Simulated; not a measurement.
## Geometry relaxation, with input and output: InSe (part 1 of 3)

InSe (P-6m2, 8 atoms in the cell), computed with DFT PBEsol, scalar-relativistic, plane waves, PAW, no spin polarisation.

The structure derives from a Materials Project entry. Figures and captions count atoms from 1; the log counts them from 0 in places.

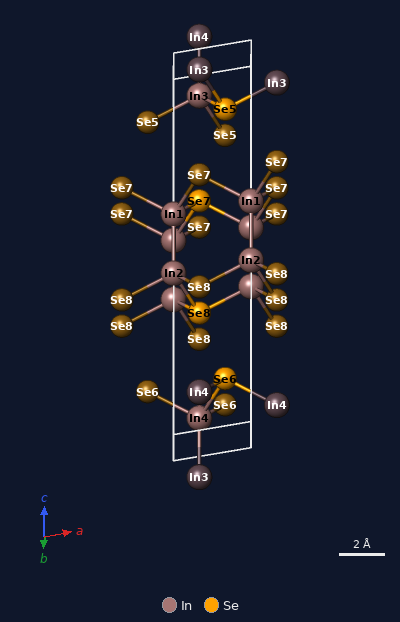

Figure 1. The starting structure (ball-and-stick view of the cell of the calculation, seen at an oblique angle; neighbours outside the cell are drawn fainter; atoms are numbered from 1 in the order of the input). Near neighbours in the crystal (not all of them lie inside the picture): In has 1 In at 2.79 Å and 3 Se at 2.65 Å; Se has 3 In at 2.65 Å.

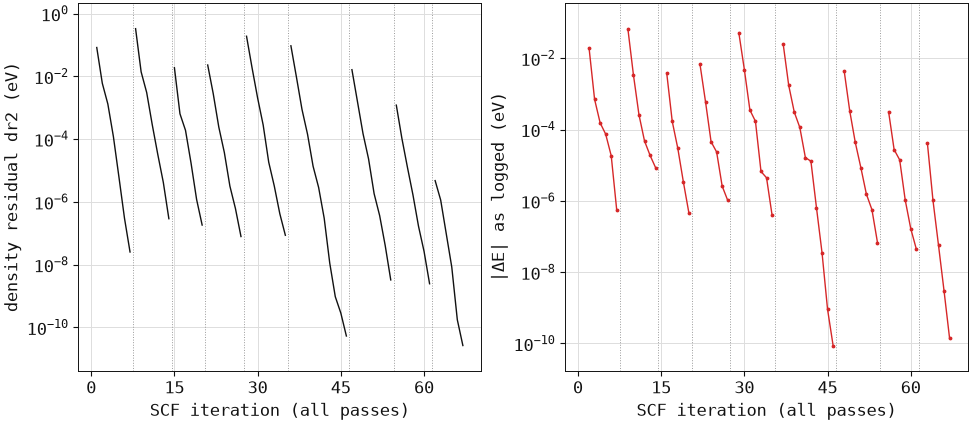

Figure 2. Convergence of the self-consistent field: density residual dr2 and size of the energy change against the SCF iteration. The dotted lines part the SCF passes of the relaxation: geometry steps, rejected trials and re-solves on a re-selected basis. The 9 passes take 6 to 11 iterations each, 67 in all.

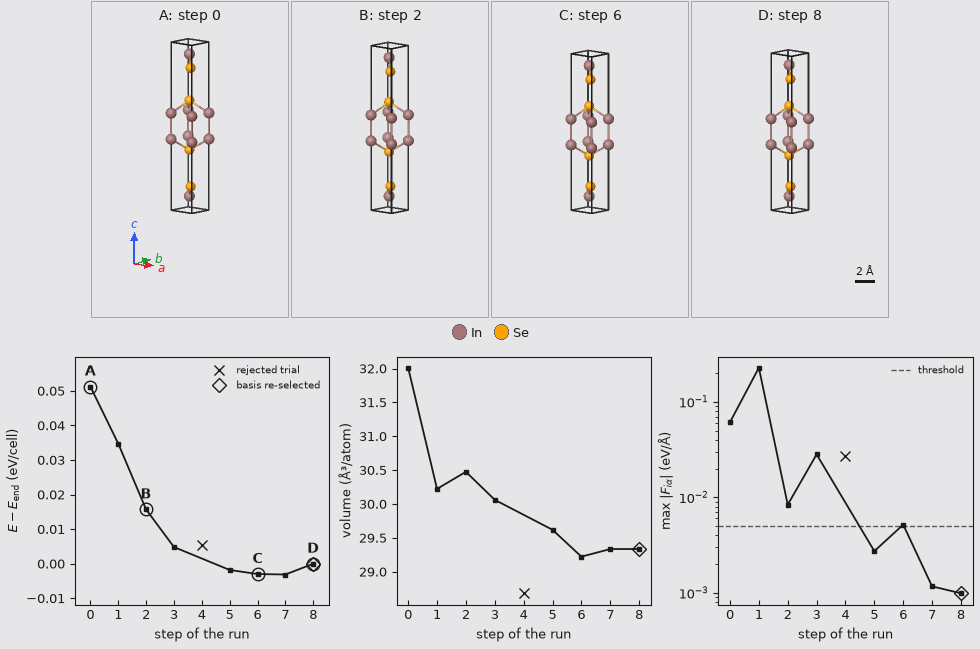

Figure 3. Frames of the relaxation (ball-and-stick view of the cell of the calculation, seen at an oblique angle) above the curves, on which the letters mark them (the first geometry is step 0 here and step 1 in the log).

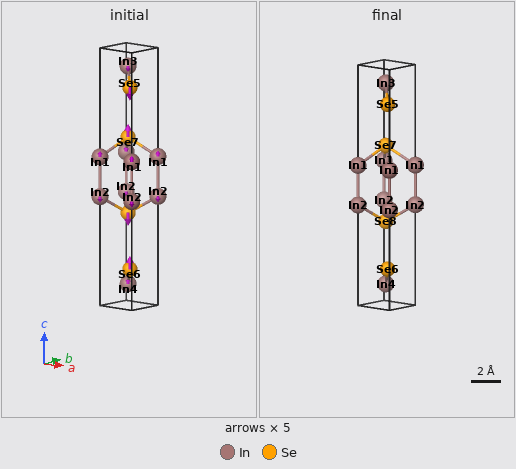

Figure 4. Before (left) and after (right) the relaxation, at one scale (ball-and-stick view of the cell of the calculation, seen at an oblique angle). The pink arrows give the displacements (without the part carried along by the change of the cell), magnified 5 times. The largest moves relative to the cell, 0.19 Å, are those of Se5, Se6, Se7 and Se8. Largest moves by element: Se 0.19 Å, In 0.08 Å. The volume changes by −8.4 %, with a = b 4.047 → 4.008 Å (−1.0 %), c 18.052 → 16.866 Å (−6.6 %). Among the contacts that change: In1–In2 2.794 → 2.777 Å, In1–Se7 2.653 → 2.643 Å. The space group stays P-6m2 (No. 187). The energy falls by 54.4 meV per cell of the calculation in 7 geometry steps. The largest force component goes from 0.061 to 0.00099 eV/Å. The pressure goes from −0.79 to 0.00 GPa. The line search rejected the trial step at point 4 (counted from 0) and went back. A last SCF at the same geometry on a re-selected plane-wave basis shifts the energy by +3.1 meV per cell of the calculation. (Atoms are counted from 1 in the order of the input.)

The input and output of the run follow.

### Input
```yaml
crystal:
  lattice:
    - [4.0473293151, 0.0, 0.0]
    - [-2.0236646576, 3.5050900044, 0.0]
    - [0.0, 0.0, 18.05206491]
  atoms:
    - { symbol: In, position: [0.0, 0.0, 0.57739368] }
    - { symbol: In, position: [0.0, 0.0, 0.42260632] }
    - { symbol: In, position: [0.33333333, 0.66666667, 0.92260951] }
    - { symbol: In, position: [0.33333333, 0.66666667, 0.07739049] }
    - { symbol: Se, position: [0.66666667, 0.33333333, 0.85300007] }
    - { symbol: Se, position: [0.66666667, 0.33333333, 0.14699993] }
    - { symbol: Se, position: [0.33333333, 0.66666667, 0.64701572] }
    - { symbol: Se, position: [0.33333333, 0.66666667, 0.35298428] }
basis:
  ecutwfc: 420
kpoints:
  mp_grid: { grid: [9, 9, 2] }
hamiltonian:
  xc: pbesol
scf:
  occupations: { method: gaussian, width: 0.02 }
output:
  forces: true
  stress: true
  eigenvalues: true
relax:
  adjacent_minimum: "off"
  f_tol: 0.005
  max_steps: 80
  cell: { stress_tol: 0.05 }
```

Launched with:
```bash
dft run input.yaml --threads 4 --pin off --max-ram 10240MiB --backend cpu --events-out ev --progress --plain --runs-dir out
```

### Output
```
Engine: dft, x86_64-unknown-linux-gnu
Pseudopotentials: kind: paw
Pseudopotential: In, paw, valence charge 13, recommended cutoff 420 eV (normal), In.paw
Pseudopotential: Se, paw, valence charge 16, recommended cutoff 420 eV (normal), Se.paw
Functional definition: PBEsol
  exchange = pbesol_x
  correlation = pbesol_c
Crystal: 8 atoms, lattice volume = 256.091 Å³
Basis set: ecut = 420 eV, 4981 PW (Γ), exchange–correlation on 60×60×250 points (8 copies of the dense FFT grid, shifted against one another)
Bands: 70, of which v1, the nominal top of the filled ones, is band 58 counted from 1 (57 counted from 0)
Symmetry: 12 space group operations
Space group: P-6m2 (ITA 187), of the structure as read, at distance tolerance 6.4e-5 Å
k-points: 24 of 162 (time reversal used)
Non-local potential: In, projectors of the file, l = 0: 2, l = 1: 2, l = 2: 2, l = 3: 2
Non-local potential: Se, projectors of the file, l = 0: 2, l = 1: 2, l = 2: 3, l = 3: 1
PAW form: soft (Blöchl's): semilocal exchange-correlation on the pseudo side does not see the compensation charge
PAW frozen core: In, regenerated for the run's functional, and the local potential with it (the file was generated under x = pbe(κ = 0.804, μ = 0.2195149727645171), c = pbe(β = 0.06672455060314922))
PAW frozen core: Se, regenerated for the run's functional, and the local potential with it (the file was generated under x = pbe(κ = 0.804, μ = 0.2195149727645171), c = pbe(β = 0.06672455060314922))
PAW one-centre angular grid: In, 590 points (default); XC on 64 Gauss nodes
PAW one-centre angular grid: Se, 590 points (default); XC on 64 Gauss nodes
Initial density: superposition of atomic densities (neutral atoms: chi_scale 0, normalization atom), corrected by the library's trained network
Initial wavefunctions: pseudopotential atomic-orbital guess
Functional: x = pbesol(κ = 0.804, μ = 0.12345679012345678), c = pbesol(β = 0.046)
SCF iter   1: F=—  HF=-43802.288461 eV  |F-HF|=—  |Δ(HF+E_count)|=         —  Δρ=4.16e-3  dr2=8.30e-2  ethr=1.77e-3  ⟨swp⟩=6.3  Hψ=6698  notcnv=0
preconditioner: auto → Resta (q_TF=auto, 2.391 Å⁻¹)  ε∞=3.2  [insulator: Δε(μ)=0.630 eV  Ē_g=13.777 eV  σ=0.020 eV  W_gap=1.00  n_scr=66 (ndim 8)  ℏωp=20.2 eV  f_vac=0.164  D(μ)=0.00/eV (n_scr^D=0)  ε∞_Penn≈3.2]
SCF iter   2: F=—  HF=-43802.268730 eV  |F-HF|=—  |Δ(HF+E_count)|=   1.97e-2  Δρ=1.45e-3  dr2=6.02e-3  ethr=7.15e-5  ⟨swp⟩=3.1  Hψ=2666  notcnv=0  defer=176
SCF iter   3: F=—  HF=-43802.268026 eV  |F-HF|=—  |Δ(HF+E_count)|=   7.05e-4  Δρ=6.28e-4  dr2=1.31e-3  ethr=5.19e-6  ⟨swp⟩=2.0  Hψ=2441  notcnv=0  defer=176
SCF iter   4: F=—  HF=-43802.268180 eV  |F-HF|=—  |Δ(HF+E_count)|=   1.54e-4  Δρ=1.82e-4  dr2=1.20e-4  ethr=1.13e-6  ⟨swp⟩=2.0  Hψ=1854  notcnv=0  defer=176
SCF iter   5: F=—  HF=-43802.268254 eV  |F-HF|=—  |Δ(HF+E_count)|=   7.43e-5  Δρ=4.51e-5  dr2=6.15e-6  ethr=1.04e-7  ⟨swp⟩=2.0  Hψ=1905  notcnv=0  defer=176
SCF iter   6: F=—  HF=-43802.268236 eV  |F-HF|=—  |Δ(HF+E_count)|=   1.84e-5  Δρ=9.34e-6  dr2=3.00e-7  ethr=5.30e-9  ⟨swp⟩=2.1  Hψ=2348  notcnv=0  defer=176
SCF iter   7: F=-43802.268236 eV  HF=-43802.268236 eV  |F-HF|=4.07e-8  |Δ(HF+E_count)|=   5.36e-7  Δρ=2.80e-6  dr2=2.52e-8  ethr=8.62e-11  ⟨swp⟩=10.0  Hψ=7917  notcnv=0
SCF 1 converged in 7 iterations: F = -43802.268236 eV  dr2 = 2.52e-8
  greatest PAW one-centre occupation: 1.000 electrons in one spin orbital (limit 2), on the Se atom at site 7 (counted from 0), in its partial waves of l = 2
relax step   1: F+E_penalty+E_count = -43802.26823649 eV  Δ(F+E_penalty+E_count) = +0.000e0 eV  max|allowed force component| = 6.110e-2 eV/Å  Δτ_max = 0.0000 Å  P = -0.793 GPa  Ω = 256.091 Å³  (7 SCF iters, dr2 threshold 1.00e-7 eV, accepted)
Crystal: 8 atoms, lattice volume = 241.789 Å³
Basis set: ecut = 420 eV, 4799 PW (Γ), exchange–correlation on 60×60×250 points (8 copies of the dense FFT grid, shifted against one another)
Initial density: handed on by an earlier stage of this run
Initial wavefunctions: those handed on with the density
iter 1 solved again at ethr=2.84e-4 eV; its pass at ethr=3.10e-3 eV (dr2=3.30e-1 eV) is discarded
SCF iter   1: F=—  HF=-43802.355866 eV  |F-HF|=—  |Δ(HF+E_count)|=         —  Δρ=6.37e-3  dr2=3.31e-1  ethr=2.84e-4  ⟨swp⟩=2.5  Hψ=7313  notcnv=0
preconditioner: auto → Resta (q_TF=auto, 2.414 Å⁻¹)  ε∞=3.2  [insulator: Δε(μ)=0.861 eV  Ē_g=13.954 eV  σ=0.020 eV  W_gap=1.00  n_scr=66 (ndim 8)  ℏωp=20.8 eV  f_vac=0.114  D(μ)=0.00/eV (n_scr^D=0)  ε∞_Penn≈3.2]
SCF iter   2: F=—  HF=-43802.288369 eV  |F-HF|=—  |Δ(HF+E_count)|=   6.75e-2  Δρ=2.48e-3  dr2=1.39e-2  ethr=2.84e-4  ⟨swp⟩=3.0  Hψ=2431  notcnv=0
SCF iter   3: F=—  HF=-43802.284915 eV  |F-HF|=—  |Δ(HF+E_count)|=   3.45e-3  Δρ=1.14e-3  dr2=3.05e-3  ethr=1.20e-5  ⟨swp⟩=3.1  Hψ=3366  notcnv=0  defer=8
SCF iter   4: F=—  HF=-43802.284653 eV  |F-HF|=—  |Δ(HF+E_count)|=   2.61e-4  Δρ=2.83e-4  dr2=2.90e-4  ethr=2.63e-6  ⟨swp⟩=2.0  Hψ=3150  notcnv=0  defer=8
SCF iter   5: F=—  HF=-43802.284701 eV  |F-HF|=—  |Δ(HF+E_count)|=   4.79e-5  Δρ=8.90e-5  dr2=3.26e-5  ethr=2.50e-7  ⟨swp⟩=2.0  Hψ=3064  notcnv=0  defer=8
SCF iter   6: F=—  HF=-43802.284720 eV  |F-HF|=—  |Δ(HF+E_count)|=   1.89e-5  Δρ=3.12e-5  dr2=4.16e-6  ethr=2.81e-8  ⟨swp⟩=2.0  Hψ=3064  notcnv=0  defer=8
SCF iter   7: F=-43802.284729 eV  HF=-43802.284729 eV  |F-HF|=5.17e-7  |Δ(HF+E_count)|=   8.50e-6  Δρ=9.36e-6  dr2=2.90e-7  ethr=6.90e-10  ⟨swp⟩=7.8  Hψ=7318  notcnv=0
SCF 2 converged in 7 iterations: F = -43802.284729 eV  dr2 = 2.90e-7
relax step   2: F+E_penalty+E_count = -43802.28472928 eV  Δ(F+E_penalty+E_count) = -1.649e-2 eV  max|allowed force component| = 2.270e-1 eV/Å  Δτ_max = 0.0808 Å  P = +0.246 GPa  Ω = 241.789 Å³  energy of the carried Pulay correction = +2.378e-3 eV  (7 SCF iters, dr2 threshold 8.00e-7 eV, accepted)
Crystal: 8 atoms, lattice volume = 243.806 Å³
iter 1 solved again at ethr=1.65e-5 eV; its pass at ethr=3.10e-3 eV (dr2=1.91e-2 eV) is discarded
SCF iter   1: F=—  HF=-43802.307883 eV  |F-HF|=—  |Δ(HF+E_count)|=         —  Δρ=1.98e-3  dr2=1.88e-2  ethr=1.65e-5  ⟨swp⟩=3.5  Hψ=8208  notcnv=0
preconditioner: auto → Resta (q_TF=auto, 2.411 Å⁻¹)  ε∞=3.2  [insulator: Δε(μ)=0.727 eV  Ē_g=13.883 eV  σ=0.020 eV  W_gap=1.00  n_scr=66 (ndim 8)  ℏωp=20.7 eV  f_vac=0.122  D(μ)=0.00/eV (n_scr^D=0)  ε∞_Penn≈3.2]
SCF iter   2: F=—  HF=-43802.303986 eV  |F-HF|=—  |Δ(HF+E_count)|=   3.90e-3  Δρ=6.58e-4  dr2=6.40e-4  ethr=1.62e-5  ⟨swp⟩=2.9  Hψ=2941  notcnv=0
SCF iter   3: F=—  HF=-43802.303816 eV  |F-HF|=—  |Δ(HF+E_count)|=   1.69e-4  Δρ=3.26e-4  dr2=1.90e-4  ethr=5.52e-7  ⟨swp⟩=2.1  Hψ=3073  notcnv=0
SCF iter   4: F=—  HF=-43802.303787 eV  |F-HF|=—  |Δ(HF+E_count)|=   2.98e-5  Δρ=6.77e-5  dr2=1.71e-5  ethr=1.63e-7  ⟨swp⟩=2.5  Hψ=2588  notcnv=0
SCF iter   5: F=—  HF=-43802.303783 eV  |F-HF|=—  |Δ(HF+E_count)|=   3.44e-6  Δρ=1.91e-5  dr2=1.19e-6  ethr=1.47e-8  ⟨swp⟩=2.0  Hψ=3072  notcnv=0
SCF iter   6: F=-43802.303784 eV  HF=-43802.303784 eV  |F-HF|=1.38e-7  |Δ(HF+E_count)|=   4.59e-7  Δρ=7.44e-6  dr2=1.82e-7  ethr=6.90e-10  ⟨swp⟩=6.0  Hψ=6996  notcnv=0
SCF 3 converged in 6 iterations: F = -43802.303784 eV  dr2 = 1.82e-7
relax step   3: F+E_penalty+E_count = -43802.30378376 eV  Δ(F+E_penalty+E_count) = -1.905e-2 eV  max|allowed force component| = 8.367e-3 eV/Å  Δτ_max = 0.0242 Å  P = -0.023 GPa  Ω = 243.806 Å³  energy of the carried Pulay correction = +2.028e-3 eV  (6 SCF iters, dr2 threshold 8.00e-7 eV, accepted)
Crystal: 8 atoms, lattice volume = 240.496 Å³
Basis set: ecut = 420 eV, 4701 PW (Γ), exchange–correlation on 60×60×250 points (8 copies of the dense FFT grid, shifted against one another)
iter 1 solved again at ethr=2.01e-5 eV; its pass at ethr=3.10e-3 eV (dr2=2.33e-2 eV) is discarded
```

Cost: the PBEsol cell relaxation behind this (8 atoms in its input) took 52 s on 4 threads of Intel Xeon 6975P-C (Granite Rapids), with a peak memory of 0.99 GiB. The host was shared, so the time is rough. The program was a development build.
